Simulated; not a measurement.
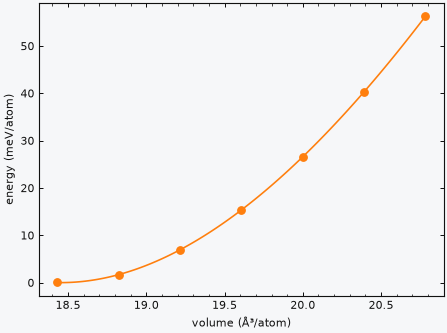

Plotted: energy against volume for Ge, space group Cmmm (No. 65).

Starting cell:
```xyz
1
Lattice="1.3971 -2.6005 0.0000 1.3971 2.6005 0.0000 0.0000 0.0000 2.6982" Properties=species:S:1:pos:R:3 pbc="T T T"
Ge    1.3971    0.0000    0.0000
```

Calculation: all-electron LAPW DFT, no spin polarisation; energies at scaled volumes of the given cell, shape and fractions fixed, counted from the fit's minimum, third-order Birch-Murnaghan fit. Level: PBEsol.

```json
{"setting": "k mesh", "value": "11×11×10"}
{"setting": "occupations", "value": "Fermi–Dirac"}
{"setting": "smearing width", "value": "0.05 eV"}
{"setting": "potentials", "value": "all electron LAPW, scalar relativistic"}
{"setting": "program settings", "value": "basis error eV/atom 0.0005"}
```

From this curve and the settings, what does the calculation give for the pressure at the same points?

The pressure falls from 0.10 GPa at volume 18.43 Å³/atom to −6.94 GPa at 20.78 Å³/atom.

```tsv
volume (Å³/atom)	pressure (GPa)
18.43	0.10
18.82	-1.44
19.21	-2.81
19.61	-4.03
20.00	-5.12
20.39	-6.08
20.78	-6.94
```

Caveats: the fit and the printed pressures may not fully agree, or the minimum may lie near the end of the range; the atomic fractions, and in a volume scan the shape, are frozen while scaling, which makes layered, chain and framework solids too stiff.

The PBEsol equation of state behind this took 56 s on one thread of Intel Xeon 6975P-C (Granite Rapids). The host was shared, and the program was a development build.
